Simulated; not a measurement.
System: MnGa₄, space group Im-3m (No. 229).

The given structure:
```xyz
5
Lattice="-2.7719 2.7719 2.7719 2.7719 -2.7719 2.7719 2.7719 2.7719 -2.7719" Properties=species:S:1:pos:R:3 pbc="T T T"
Mn    0.0000    0.0000    0.0000
Ga    1.3859    1.3859   -1.3859
Ga    1.3859   -1.3859    1.3859
Ga   -1.3859    1.3859    1.3859
Ga    1.3859    1.3859    1.3859
```

One of the inputs:
```
crystal:
  lattice:
    - [-2.77186439, 2.77186439, 2.77186439]
    - [2.77186439, -2.77186439, 2.77186439]
    - [2.77186439, 2.77186439, -2.77186439]
  atoms:
    - { symbol: Mn, position: [0.0, 0.0, 0.0], spin: 4.0 }
    - { symbol: Ga, position: [0.0, 0.0, 0.5] }
    - { symbol: Ga, position: [0.0, 0.5, 0.0] }
    - { symbol: Ga, position: [0.5, 0.0, 0.0] }
    - { symbol: Ga, position: [0.5, 0.5, 0.5] }
basis:
  ecutwfc: 420
kpoints:
  mp_grid: { grid: [10, 10, 10] }
hamiltonian:
  xc: pbesol
scf:
  occupations: { method: gaussian, width: 0.1 }
  lower_state_search: "off"
output:
  forces: true
  stress: true
  eigenvalues: true
  populations: true
magnetization:
  spin_polarized: true
relax:
  adjacent_minimum: "off"
  f_tol: 0.01
  max_steps: 60
  cell: { stress_tol: 0.05 }
```

Launched with:
```bash
dft run input.yaml --threads 1 --pin off --max-ram 2560MiB --backend cpu --events-out ev --progress --plain --runs-dir out
```

Computed with an electronic-structure code: several magnetic starts of one crystal ranked with cell and atoms relaxed in each order, signs over the magnetic atoms (u up, d down), a propagation vector with a half doubling the cell with reversed moments; plane-wave DFT of a periodic cell. Level: PBEsol.

```csv
setting,value
cell charge,0 e
exact exchange fraction,0
potentials,PAW default
wave cutoff,420 eV
k mesh,10x10x10
k shift,none
occupation rule,Gaussian
occupation width,0.1 eV
```

The k mesh is that of the cell as given; doubled cells use half as many points along the doubled vectors; key: 1 = non-magnetic; 2 = ferromagnetic; 3 = antiferromagnetic doubled q=(1/2 1/2 1/2).

Describe the result: the energy above the lowest of each magnetic start.

Among these starts the lowest is no. 3; the next, no. 2, is 5.72 meV/atom higher.

| magnetic start | energy above the lowest (meV/atom) | largest site moment (μB) | final order |
| --- | --- | --- | --- |
| no. 1 | 10.45 | 0.000 | non-magnetic |
| no. 2 | 5.72 | 0.564 | ferromagnetic |
| no. 3 | 0.00 | 1.009 | antiferromagnetic |

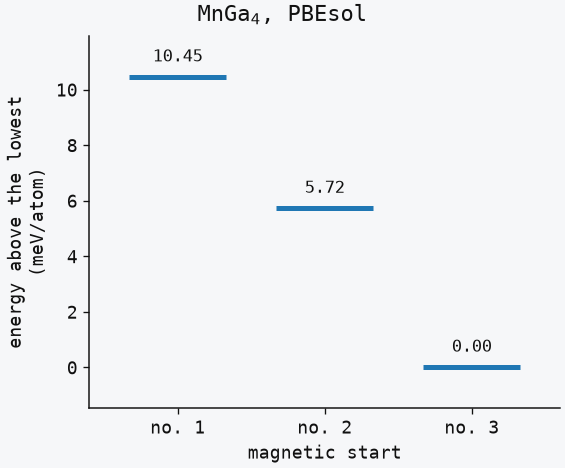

Cost: 3 timed runs behind this (PBEsol cell relaxation; inputs of 5 to 10 atoms) needed 80 s to 4.8 min of wall time each, on one thread of Intel Xeon at 2.5 GHz (Skylake/Cascade Lake). The hosts were shared, and the program was a development build.
